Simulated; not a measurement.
NiSb: several calculations on one system

### Relaxation

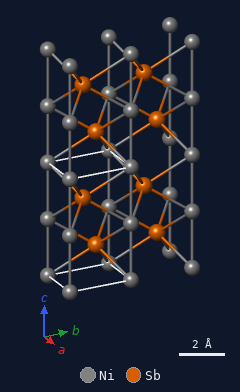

Crystalline NiSb (set up in P6_3/mmc), before the relaxation. A ball-and-stick model of the cell of the calculation, repeated 1 × 2 × 2 with one cell outlined, seen slightly off an axis.

Case: biaxial strain in the a-b plane of -2.0 %; c and atoms relaxed.

Theory: DFT PBEsol, scalar-relativistic, plane waves, PAW.

Input
```yaml
crystal:
  lattice:
    - [3.8376192299, 0.0, 0.0]
    - [-1.9188096149, 3.3234757431, 0.0]
    - [0.0, 0.0, 5.1311389347]
  atoms:
    - { symbol: Ni, position: [0.0, 0.0, 0.0] }
    - { symbol: Ni, position: [0.0, 0.0, 0.5] }
    - { symbol: Sb, position: [0.3333333333, 0.6666666667, 0.25] }
    - { symbol: Sb, position: [0.6666666667, 0.3333333333, 0.75] }
basis:
  ecutwfc: 420
kpoints:
  mp_grid: { grid: [18, 18, 10] }
hamiltonian:
  xc: pbesol
scf:
  occupations: { method: gaussian, width: 0.1 }
output:
  forces: true
  stress: true
  eigenvalues: true
relax:
  adjacent_minimum: "off"
  f_tol: 0.008
  max_steps: 40
  cell: { stress_tol: 0.015, fix: [a, b, gamma] }
```

Command:
```bash
dft run input.yaml --threads 1 --pin off --max-ram 2560MiB --backend cpu --events-out ev --progress --plain --runs-dir out
```

### Where does the relaxation end?

The atoms keep their places relative to the cell (all moves are under 0.005 Å). Cell: a = b unchanged at 3.838 Å, c 5.131 → 5.162 Å (+0.6 %). Volume +0.6 %. Among the contacts that change: Ni1–Ni2 2.566 → 2.581 Å. The space group stays P6_3/mmc (No. 194). The energy falls by 0.4 meV per atom in 2 accepted moves (3 points after the start). All forces vanish by symmetry, so only the cell relaxes. Pressure: 4.09 GPa at the start and 3.25 GPa at the end. At 1 point the geometry stayed and the basis and grid were re-selected for the new cell (energy shift of less than 0.05 meV per atom at most each time).

Step by step:

```
step  E − E(0), meV/atom  pressure, GPa  volume, Å³/atom                      note
   0                0.00           4.09           16.361                          
   1               -0.35           3.36           16.446                          
   2               -0.35           3.26           16.458                          
   3               -0.39           3.25           16.458  same geometry, new basis
```

### Relaxation

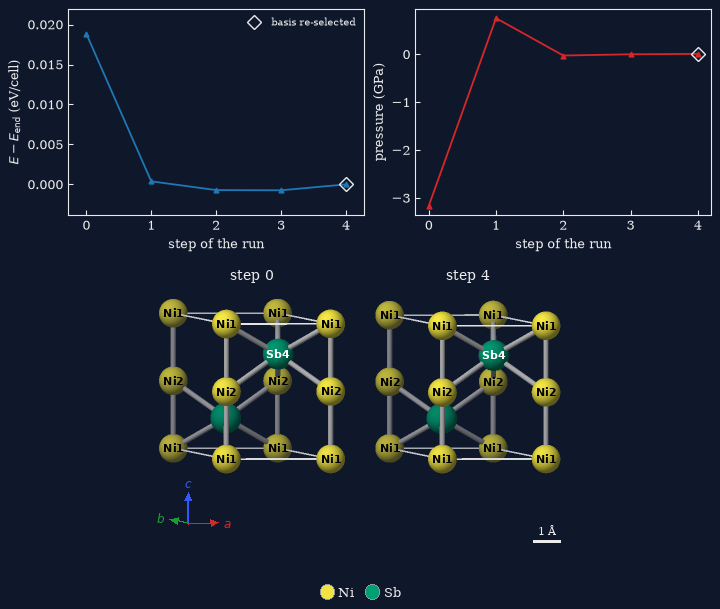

First and last geometry of a relaxation of solid NiSb (set up in P6_3/mmc), with the history of the run. The picture is a ball-and-stick view of the cell of the calculation, seen from a free direction.

These are results of an electronic-structure code, DFT PBEsol, scalar-relativistic, plane waves, PAW, not measurements.

Input file:
```yaml
crystal:
  lattice:
    - [3.9399999606, 0.0, 0.0]
    - [-1.9699999803, 3.4121400568, 0.0]
    - [0.0, 0.0, 5.14]
  atoms:
    - { symbol: Ni, position: [0.0, 0.0, 0.0] }
    - { symbol: Ni, position: [0.0, 0.0, 0.5] }
    - { symbol: Sb, position: [0.3333333333, 0.6666666667, 0.25] }
    - { symbol: Sb, position: [0.6666666667, 0.3333333333, 0.75] }
basis:
  ecutwfc: 420
kpoints:
  mp_grid: { grid: [12, 12, 8] }
hamiltonian:
  xc: pbesol
scf:
  occupations: { method: gaussian, width: 0.1 }
output:
  forces: true
  stress: true
  eigenvalues: true
relax:
  adjacent_minimum: "off"
  f_tol: 0.005
  max_steps: 80
  cell: { stress_tol: 0.05 }
```

Command:
```bash
dft run input.yaml --threads 1 --pin off --max-ram 2560MiB --backend cpu --events-out ev --progress --plain --runs-dir out
```

> Did the run converge, and what did it change?

It converged. After 3 accepted moves (4 points after the start) the energy has fallen by 18.8 meV per cell of the calculation. All forces vanish by symmetry, so only the cell relaxes. Pressure: −3.17 GPa at the start and 0.01 GPa at the end. The SCF was repeated once at an unchanged geometry on a basis and grid sized afresh for the cell, which shifted the energy by 0.7 meV per cell of the calculation at most. The atoms keep their places relative to the cell (all moves are under 0.005 Å). Cell: a = b 3.940 → 3.916 Å (−0.6 %), c 5.140 → 5.070 Å (−1.4 %). Volume −2.6 %. Some distances before and after: Ni1–Ni2 2.570 → 2.535 Å, Ni1–Sb3 2.613 → 2.592 Å. The space group stays P6_3/mmc (No. 194).

### Series

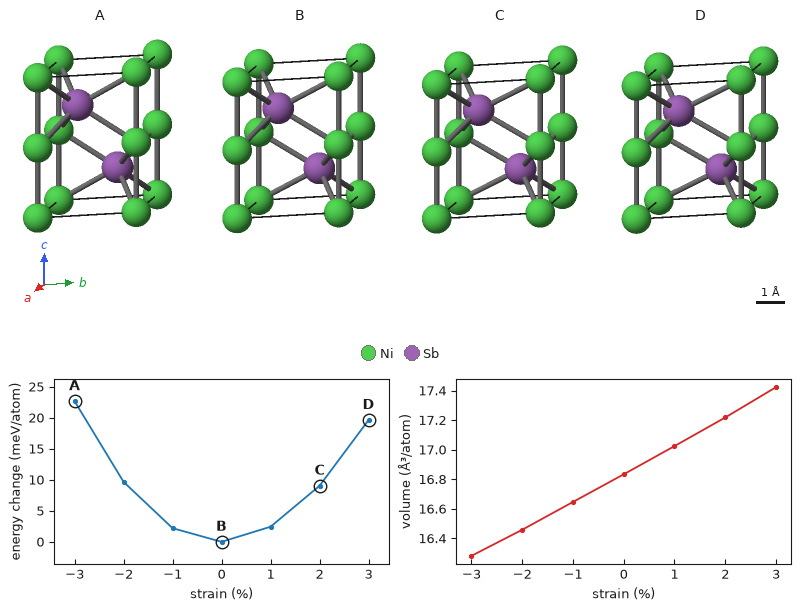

Members of a series of calculations on a crystal of NiSb (set up in P6_3/mmc), marked on the first curve. The picture is a ball-and-stick view of the cell of the calculation, seen slightly off an axis.

These are results of an electronic-structure code, DFT PBEsol, scalar-relativistic, plane waves, PAW, not measurements. Set-up: plane-wave cutoff 420 eV; k-point mesh 18 × 18 × 10; occupations gaussian; smearing width 0.1 eV; no spin polarisation.

Question: Which kind of strain is it, and how does the structure respond?

Answer: Biaxial strain in the a–b plane, c and atoms relaxed. A (strain −3.0 %): energy change 22.7 meV/atom, volume 16.28 Å³ per atom. B (strain 0.0 %): energy change 0.0 meV/atom, volume 16.83 Å³ per atom. C (strain 2.0 %): energy change 9.0 meV/atom, volume 17.22 Å³ per atom. D (strain 3.0 %): energy change 19.6 meV/atom, volume 17.42 Å³ per atom. The rest compares A with D. The drawn cell changes as follows: a = b 3.798 → 4.033 Å (+6.2 %), c 5.212 → 4.947 Å (−5.1 %); the volume changes by +7.0 %. Near-neighbour distances before and after: Ni–Ni 2.606 → 2.473 Å, Ni–Sb 2.551 → 2.637 Å.

Wall times with 4 atoms in the input, where recorded: PBEsol single point, 22 s; PBEsol cell relaxation (7 runs), 68 s to 2.6 min each. They ran on one thread of various Arm Neoverse and Intel Xeon processors. Each time covers all that its run computed. The hosts were shared, so the times are rough. The program was a development build.
